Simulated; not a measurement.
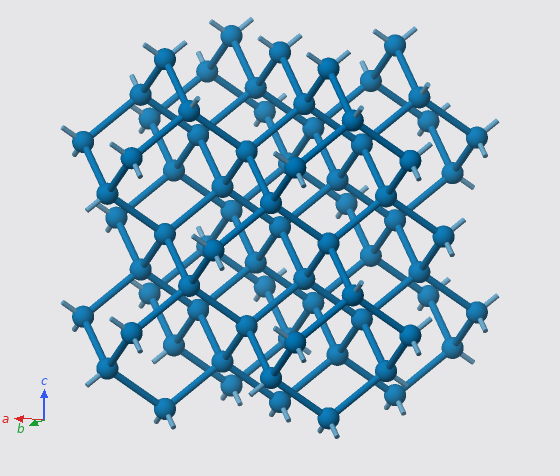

The picture shows a finite piece of the underlying net of a crystal structure, nodes on the atoms' positions. Nodes are coloured by topological kind. Edges to nodes outside the piece are drawn as stubs.

Q: What net is this?

A: A uninodal 4-connected, three-periodic net. It is the dia net, known from diamond, zinc blende and cristobalite.

Q: Give point symbol and coordination sequence.

A: 6^6, sequence 4, 12, 24, 42, 64, 92.

Origin of the net. The compound is AlAs (space group F-43m, No. 216), taken as the input geometry of an electronic-structure calculation (not necessarily at equilibrium). Bonds are taken as Al–As below 2.8 Å; no other contact counts. Simplification: prune 0- and 1-connected atoms, fold 2-connected ones into links. Al and As are 4-connected nodes.

A run of the PBE single point behind this (32 atoms in its input) needed 13 s (wall time) on 4 threads of Arm Neoverse V1, with a peak memory of 1.5 GiB. The host was shared, so the time is rough. The program was a development build.
